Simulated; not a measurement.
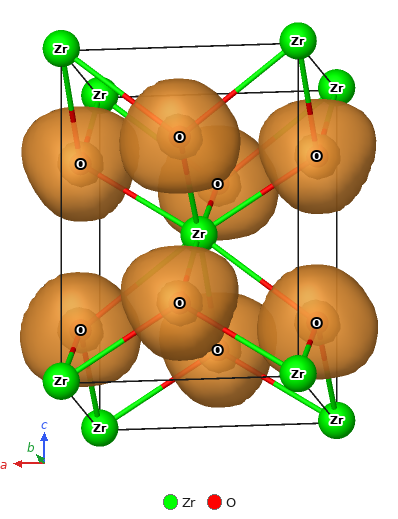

*ZrO₂. Isosurface of the electron localisation function at 0.65 (orange), seen at an oblique angle. Only the valence region is drawn (cores and ρ < 0.01 e/Å³ removed). Sticks mark near contacts.*

Space group I4mm; changed on purpose from its base cell (mode 4 frozen in at -0.100 Å, equal normal strain along x, y and z -0.0167); not relaxed (largest force 1.2 eV/Å); computed pressure about 17 GPa in this cell; PAW files of the earlier set (soft_1).

Method: DFT PBEsol, scalar-relativistic, plane waves, PAW.

Input

```
crystal:
  lattice:
    - [0.0, 2.4898234962, 2.4898234962]
    - [2.4898234962, 0.0, 2.4898234962]
    - [2.4898234962, 2.4898234962, 0.0]
  atoms:
    - { symbol: Zr, position: [-0.0069540799, 0.0069540799, 0.0069540799] }
    - { symbol: O, position: [0.2698253652, 0.2301746348, 0.2301746348] }
    - { symbol: O, position: [0.7698253652, 0.7301746348, 0.7301746348] }
basis:
  ecutwfc: 520.0
kpoints:
  mp_grid: { grid: [8, 8, 8] }
hamiltonian:
  xc: pbesol
  pseudopotentials: { kind: paw, paw: { folder: soft_1 } }
scf:
  occupations: { method: gaussian, width: 0.05 }
output:
  forces: true
  stress: true
  eigenvalues: true
  write_density: true
  write_potential: true
  elf: true
  volumetric_format: npy
```

Run with:

```sh
dft run input.yaml --threads 1 --pin off --max-ram 2048MiB --backend cpu --events-out ev --progress --plain --runs-dir out
```

Below, planes, directions and counts refer to the conventional cell (a = 3.52 Å, b = 3.52 Å, c = 4.98 Å, α = 90.00°, β = 90.00°, γ = 90.00°).

**Where are the electrons localised?**

The ELF exceeds this value in four regions wrapped around O (the valence shell of each), counted in one cell of 6 atoms. Any copies at cell faces, edges or corners count once. Along the contacts the grid gives the following. Zr–O (2.08 Å): the ELF peaks at about 0.85 in the valence shell of O, 0.6 Å from its nucleus, and drops to about 0.25 between the two atoms (no shared electron pair shows on this line). Zr–O (2.24 Å): the ELF peaks at about 0.85 in the valence shell of O, 0.6 Å from its nucleus, and drops to about 0.15 between the two atoms; no shared electron pair shows on this line.

**Does the calculation make it a metal, or give it a gap?**

It is gapped, with a Kohn–Sham gap of 3.4 eV at the computed k-points (the band edges may lie off the mesh, which would make the gap smaller).

Timing: the PBEsol single point behind this (3 atoms in its input) took 9.2 s of wall time on one thread of Arm Neoverse N1, with a peak memory of 0.32 GiB. The host was shared with other jobs. The program was a development build.
